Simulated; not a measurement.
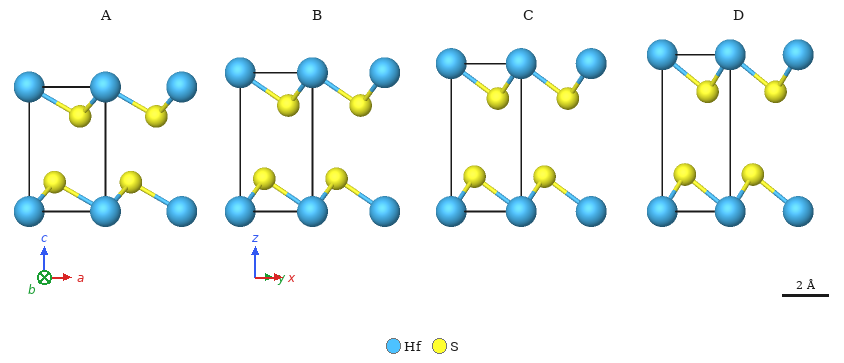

A scan of solid HfS₂ (P-3m1) along one coordinate. x, y and z are the Cartesian axes of the input. A ball-and-stick model of the cell of the calculation, repeated 2 × 1 × 1 with one cell outlined, seen along the b axis.

Theory: DFT r2SCAN, scalar-relativistic, plane waves, PAW. (plane-wave cutoff 500 eV; k-point mesh 9 × 9 × 6; occupations gaussian; smearing width 0.05 eV; no spin polarisation). Energies (free energies at the smearing named) are counted from the cell as listed in its source, which wasn't relaxed.

Question: What is being scanned?

Answer: The ratio of the cell's length along z to its lengths across, counted as 1 for the reference, is changed at fixed volume (a c/a path), with the atoms kept at their fractional coordinates. In the frames the relative ratio is 0.85 (A), 1.00 (B), 1.10 (C), 1.20 (D). Their energies are 86.2 meV/atom, 0.0 meV/atom, 36.6 meV/atom, 145.5 meV/atom.

Run times: 5 of the runs behind this (r2SCAN single point; inputs of 3 atoms) needed 13 to 17 s of wall time each (median 14 s), on one thread (processor not recorded). The program was a development build.
